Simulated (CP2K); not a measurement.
**Be2C: 6 runs along one coordinate**

System: Be2C (3 atoms in the cell).
Method: Kohn-Sham DFT of a periodic cell, PBE, GTH-PBE with UZH-TZVP basis, no spin polarisation (CP2K 2026.2).

The 6 runs differ only in the geometry, by an even scaling of the cell at fixed fractional positions. The structure derives from an entry of the Crystallography Open Database.

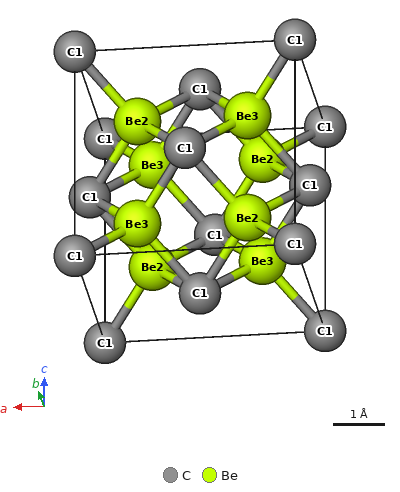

Figure 1. The structure of run 4 (ball-and-stick view of the cell 4 times as large as that of the calculation, set on its symmetry axes, seen at an oblique angle; atoms are numbered from 1 in the order of the input).

**Input of run 4**
```
&GLOBAL
  PROJECT be2c_eos
  RUN_TYPE ENERGY_FORCE
  PRINT_LEVEL LOW
&END GLOBAL
&FORCE_EVAL
  METHOD QS
  STRESS_TENSOR ANALYTICAL
  &DFT
    BASIS_SET_FILE_NAME BASIS_MOLOPT_UZH
    POTENTIAL_FILE_NAME POTENTIAL_UZH
    WFN_RESTART_FILE_NAME previous-RESTART.kp
    &MGRID
      CUTOFF 850
      REL_CUTOFF 60
      NGRIDS 5
    &END MGRID
    &QS
      METHOD GPW
      EPS_DEFAULT 1.0E-10
    &END QS
    &KPOINTS
      SCHEME MONKHORST-PACK 11 11 11
      GAMMA_CENTERED T
      SYMMETRY T
      SYMMETRY_BACKEND SPGLIB
    &END KPOINTS
    &SCF
      SCF_GUESS RESTART
      EPS_SCF 1.0E-6
      MAX_SCF 100
      ADDED_MOS 12
      CHOLESKY OFF
      EPS_EIGVAL 1.0E-7
      &DIAGONALIZATION ON
        ALGORITHM STANDARD
      &END DIAGONALIZATION
      &MIXING ON
        METHOD BROYDEN_MIXING
        ALPHA 0.4
        BETA 1.5
        NBUFFER 8
      &END MIXING
      &SMEAR ON
        METHOD FERMI_DIRAC
        ELECTRONIC_TEMPERATURE 580.23
      &END SMEAR
    &END SCF
    &XC
      &XC_FUNCTIONAL
        &GGA_X_PBE
        &END GGA_X_PBE
        &GGA_C_PBE
        &END GGA_C_PBE
      &END XC_FUNCTIONAL
    &END XC
    &PRINT
      &KPOINTS ON
      &END KPOINTS
      &MULLIKEN ON
      &END MULLIKEN
      &MO ON
        ENERGIES T
        OCCUPATION_NUMBERS T
        &EACH
          QS_SCF 0
        &END EACH
        ADD_LAST NUMERIC
      &END MO
    &END PRINT
  &END DFT
  &SUBSYS
    &CELL
      A 3.0820495916 0.0000000000 0.0000000000
      B 1.5410247958 2.6691332421 0.0000000000
      C 1.5410247958 0.8897110807 2.5164829538
      PERIODIC XYZ
    &END CELL
    &COORD
      SCALED
      C   0.0000000000 0.0000000000 0.0000000000
      Be  0.7500000000 0.7500000000 0.7500000000
      Be  0.2500000000 0.2500000000 0.2500000000
    &END COORD
    &KIND C
      BASIS_SET TZVP-MOLOPT-PBE-GTH-q4
      POTENTIAL GTH-PBE-q4
    &END KIND
    &KIND Be
      BASIS_SET TZVP-MOLOPT-PBE-GTH-q4
      POTENTIAL GTH-PBE-q4
    &END KIND
    &PRINT
      &ATOMIC_COORDINATES ON
      &END ATOMIC_COORDINATES
      &CELL ON
      &END CELL
    &END PRINT
  &END SUBSYS
  &PRINT
    &FORCES ON
    &END FORCES
    &STRESS_TENSOR ON
    &END STRESS_TENSOR
  &END PRINT
&END FORCE_EVAL
```

Command:
```bash
OMP_NUM_THREADS=1 cp2k.psmp -i be2c_eos.inp -o be2c_eos.out
```

Run 2 differs from it as follows:
```diff
-      A 3.0820495916 0.0000000000 0.0000000000
-      B 1.5410247958 2.6691332421 0.0000000000
-      C 1.5410247958 0.8897110807 2.5164829538
+      A 3.0203919877 0.0000000000 0.0000000000
+      B 1.5101959939 2.6157361908 0.0000000000
+      C 1.5101959939 0.8719120636 2.4661397311
```

**Results, with one run withheld**

| run | volume per atom (Å³) | free energy per atom, from the lowest run given (meV) | pressure (GPa) | gap on the mesh (eV) |
| --- | --- | --- | --- | --- |
| 1 | 6.359 | 29.95 | 18.33 | 3.35 |
| 2 | 6.495 | ? | ? | ? |
| 3 | 6.630 | 7.45 | 8.60 | 3.26 |
| 4 | 6.901 | 0.00 | 0.44 | 3.18 |
| 5 | 7.036 | 1.15 | −3.13 | 3.14 |
| 6 | 7.171 | 5.20 | −6.40 | 3.09 |

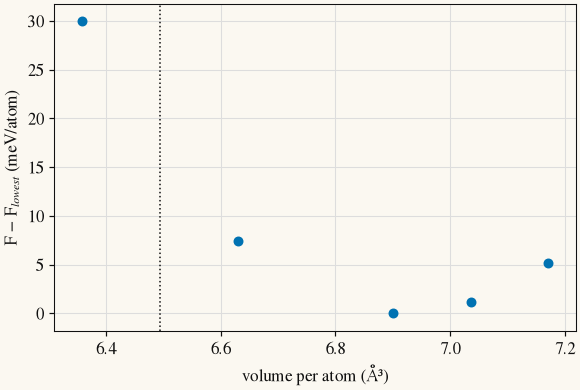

Figure 2. Free energy per atom of the runs given; the dotted line marks run 2.

Fit the runs given and predict run 2.

A cubic polynomial in V^(−2/3) (the Birch–Murnaghan form), fitted to the 5 runs given, misses them by under 0.01 meV per atom. With x = V^(−2/3) − 0.27837 Å⁻², it reads F = 1.0004 + 702.14 x + 1.1979e+05 x² − 1.5003e+05 x³ (meV per atom). At run 2 it gives 16.61 meV per atom, and the run itself gives 16.65. The slope of the fit gives a pressure −dF/dV of 13.21 GPa there, and the run prints 13.25 GPa. The fit has its minimum at 6.917 Å³ per atom, where V d²F/dV² gives 189 GPa: the bulk modulus at this level, since symmetry fixes the shape and the positions. The gap on the mesh goes, without turning, from 3.35 eV in run 1 to 3.09 eV in run 6; run 2 has 3.31 eV. These are gaps of this functional on this mesh, which can miss the band edges; they aren't the measured gap.

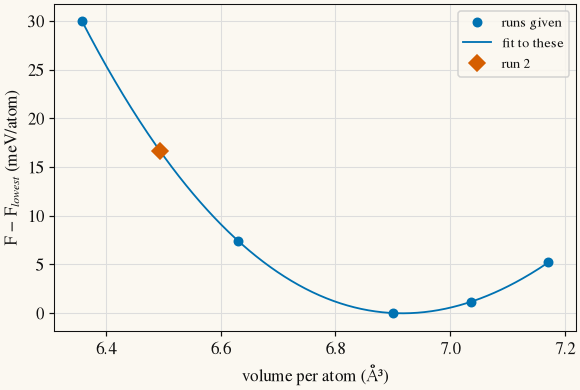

Figure 3. The fit and the withheld run.

**Some lines of the output (run 2)**
```
[...]
 MO| Band gap:            0.285549 a.u.          7.770180 eV
 MO| Band gap:            0.293751 a.u.          7.993370 eV
 MO| Band gap:            0.317492 a.u.          8.639388 eV
 MO| Band gap:            0.324946 a.u.          8.842221 eV
 MO| Band gap:            0.314187 a.u.          8.549451 eV
 MO| Band gap:            0.306375 a.u.          8.336895 eV
 MO| Band gap:            0.318033 a.u.          8.654131 eV
 MO| Band gap:            0.324557 a.u.          8.831652 eV
 MO| Band gap:            0.324193 a.u.          8.821730 eV
 MO| Band gap:            0.313819 a.u.          8.539455 eV
 MO| Band gap:            0.296519 a.u.          8.068691 eV
 MO| Band gap:            0.293713 a.u.          7.992335 eV
 MO| Band gap:            0.310913 a.u.          8.460380 eV
 MO| Band gap:            0.336214 a.u.          9.148853 eV
```

Cost: 6 timed runs behind this (PBE single point; inputs of 3 atoms) took 44 to 54 s of wall time each (median 48 s), on one thread of Arm Neoverse V1. The hosts were shared with other jobs.
